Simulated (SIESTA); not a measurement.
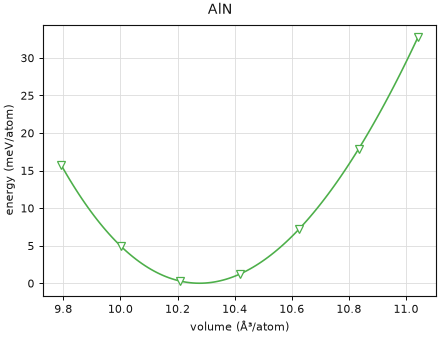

The picture above shows the energy against volume for AlN, space group F-43m (No. 216).

The given structure:
```cif
data_structure
_symmetry_space_group_name_H-M 'P 1'
_symmetry_Int_Tables_number 1
_cell_length_a 3.0886
_cell_length_b 3.0886
_cell_length_c 3.0886
_cell_angle_alpha 60.000
_cell_angle_beta 60.000
_cell_angle_gamma 60.000
_cell_volume 20.83
loop_
_atom_site_label
_atom_site_type_symbol
_atom_site_fract_x
_atom_site_fract_y
_atom_site_fract_z
_atom_site_occupancy
Al1 Al 0.00000 0.00000 0.00000 1
N1 N 0.25000 0.25000 0.25000 1
```

How it was computed, with SIESTA 5.4.2: DFT in numerical atomic orbitals with pseudopotentials, no spin polarisation; energies at scaled volumes of the given cell, shape and fractions fixed, counted from the fit's minimum, third-order Birch-Murnaghan fit. Level: LDA.

- k mesh: 10×10×10
- occupations: Fermi–Dirac
- smearing width: 0.05 eV
- potentials: PseudoDojo 0.4 standard, converted to PSML, two zetas on semicore shells
- program settings: basis DZP, mesh cutoff 800 Ry

This calculation gives: equilibrium volume 10.28 Å³/atom and bulk modulus 205 GPa.

Now Al is replaced by Ga on all its sites, which gives GaN in the same structure. Predict the effect.

The equilibrium volume rises from 10.28 to 11.19 Å³/atom (+8.9 %) and the bulk modulus hardly changes (205 and 205 GPa).

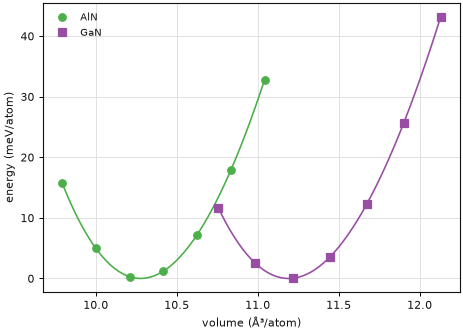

The two results together.

For both, limits of the calculation: mulliken charges of long orbitals.

V0 and the bulk modulus come from third-order Birch–Murnaghan fits.

Of two timed runs behind this (LDA equation of state; inputs of 2 atoms), the shorter needed 9.6 min of wall time and the longer 12 min, on one thread of Arm Neoverse V1 or Arm Neoverse V2. The hosts were shared with other jobs.
